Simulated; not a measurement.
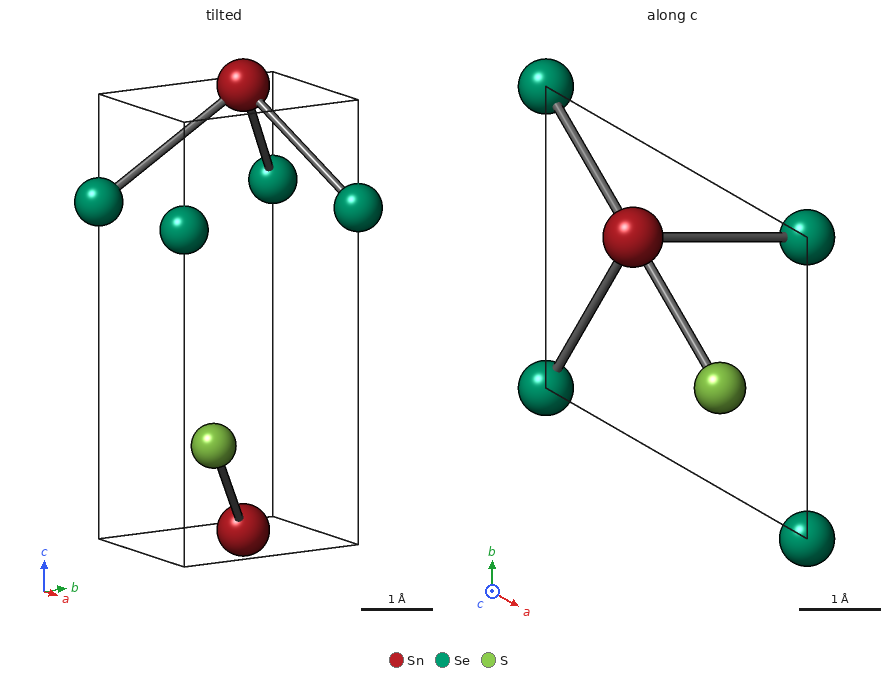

Ball-and-stick drawing of the structure, looking slightly off an axis and along the c axis. The edges of the conventional unit cell are marked.

Counted as bonded: S–Sn up to 3.17 Å, Se–Sn up to 3.37 Å (cut-off distances).

Q: Count the atoms and give the formula.

A: SnSeS. The cell holds 1 Sn, 1 Se, 1 S, counting shared atoms by their share.

Q: What kind of lattice is this?

A: Primitive hexagonal lattice; the crystal system is trigonal.

Q: What space-group symmetry does the structure have?

A: P3m1 (No. 156), with Sn on 1b, Se on 1a and S on 1c.

Q: What kind of network do the bonds form?

A: The contacts within bonding distance build SnSeS layers parallel to (001).

It goes back to a structure listed in the Materials Project. Earlier steps of the study may have refined or changed the cell and positions. The program was used for an electronic-structure calculation on it.

Timing: a run of the PBE single point behind this (3 atoms in its input) took 3.3 s on one thread (processor not recorded). The program was a development build.
